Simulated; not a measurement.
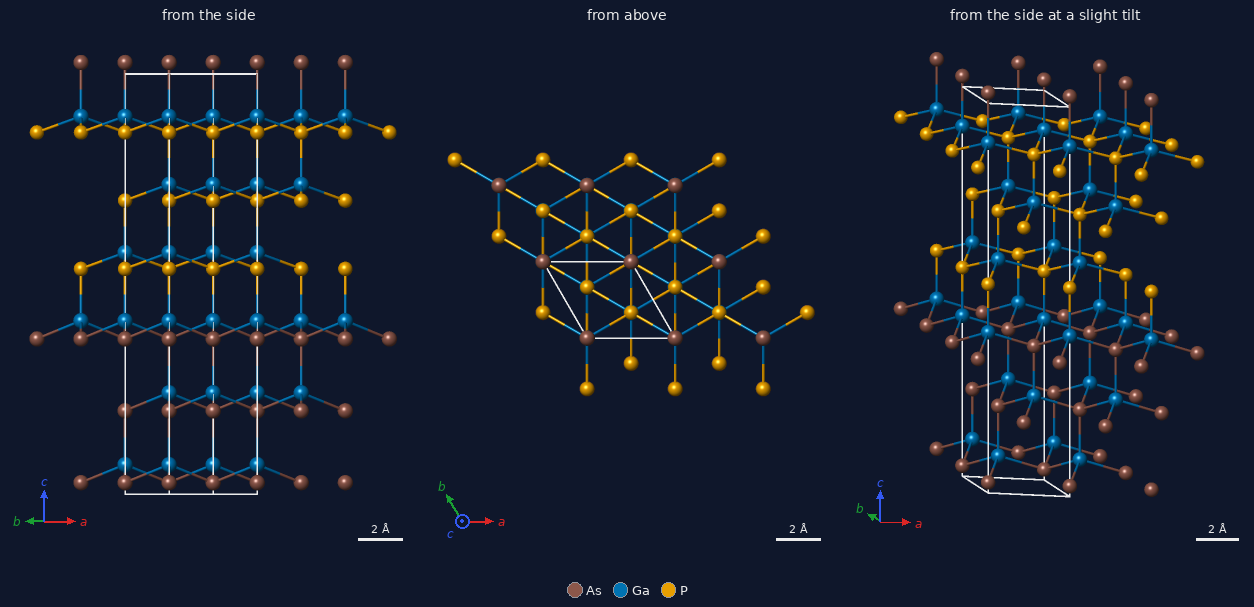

A ball-and-stick picture of a periodic stack of two materials, seen from the side, from above and from the side at a slight tilt; the box is the simulation cell in a reduced setting, and 2×2 cells are drawn in the plane (a layer on the cell's face shows at both ends).

> Name the layers and the planes on which they meet.

GaAs (1 1 1) (F-43m, 6 atoms) and GaP (1 1 1) (F-43m, 6 atoms).

> Give the in-plane cell and the period of the stack.

The in-plane vectors are 4.01 and 4.01 Å long, those of GaAs, to which GaP is strained; the stack repeats after 19.1 Å.

The atoms and the stacking vector were relaxed with DFT r2SCAN, scalar-relativistic, plane waves, PAW, the in-plane cell held. The two parents, named as they started, are listed structures, not always the stable forms, and thin layers can change their stacking on relaxation.

The r2SCAN cell relaxation behind this (12 atoms in its input) took 3.1 min (wall time) on 2 threads of AMD EPYC 9R45 (Zen 5), with a peak memory of 1.9 GiB. The host was shared, so the time is rough. The program was a development build.
